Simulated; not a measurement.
System: AlGaP₂, space group P-4m2 (No. 115), 4 atoms in the cell, relaxed with r2SCAN; a = 3.868 Å, c = 5.459 Å (tetragonal axes). Starting point: PBE, built-in PAW set, no spin polarisation, no spin-orbit coupling, 4×4×4 k mesh, 420 eV cutoff, fixed occupations. Many-body step: G0W0 with empty bands 243, screening cutoff 120 eV and frequency treatment contour deformation.

In PBE the smallest gap over these k points is 1.62 eV, with direct gaps of 1.68 eV at Γ, 2.61 eV at R and 3.96 eV at M.

Q: What does G0W0 give?

A: Over the k points that were corrected, the smallest gap goes from 1.62 eV in PBE (Γ to M) to 2.19 eV in G0W0 (Γ to M), a change of +0.57 eV (+35 %). Counted from the valence top, the lowest empty level moves by +0.58 eV at Γ, +0.82 eV at R and +0.57 eV at M; over the 8 points that were corrected the shifts run from +0.57 to +0.82 eV: a spread of 0.25 eV on a mean of 0.70 eV, so one scissor shift doesn't describe this level. Only two empty levels a point were corrected, so a higher one could drop under them. The top filled level also moves against the valence top, by −0.11 eV at M. The quasiparticle weight (renormalisation factor) lies between 0.74 and 0.79 for the top filled and first empty levels.

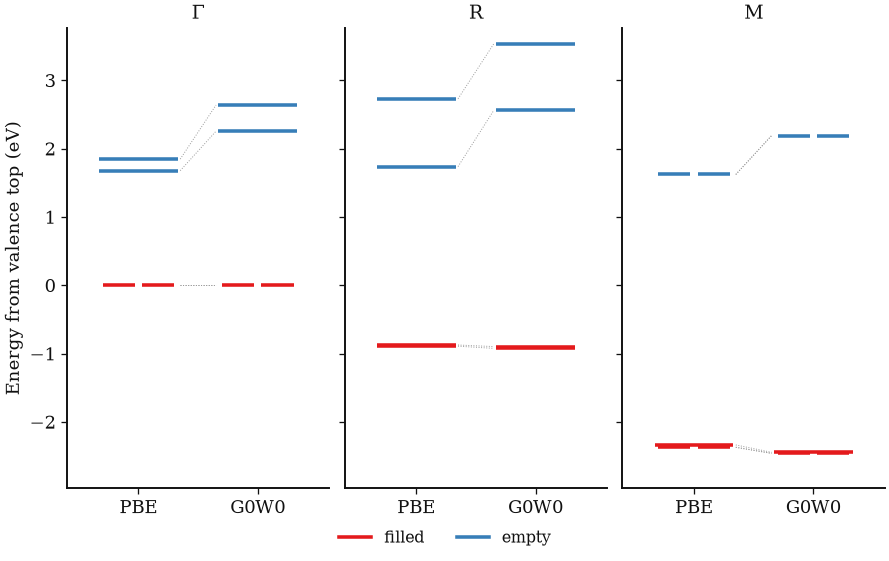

Levels at Γ, R and M in PBE and in G0W0, each set counted from its own valence top. Degenerate partners of corrected states are drawn at the same energy.

```
k point  PBE direct gap (eV)  G0W0 direct gap (eV)
      Γ                 1.68                  2.25
      R                 2.61                  3.46
      M                 3.96                  4.64
```

The filled d shell of Ga makes such GW gaps lie low. The k mesh is thin for GW. The cell comes from a database of computed structures, and whether it is the stable form of this composition wasn't checked. Bands, cutoffs and mesh are finite, so these values aren't at the basis limit.

Run time: the run behind this (4 atoms in its input) took 3.9 min of wall time on 2 threads of Arm Neoverse N1, with a peak memory of 0.74 GiB. Launch command: `dft run input.yaml --threads 2 --pin off --max-ram 2211MiB --backend cpu --events-out ev --progress --plain --runs-dir out`. The host was shared, so the time is rough. The program was a development build.
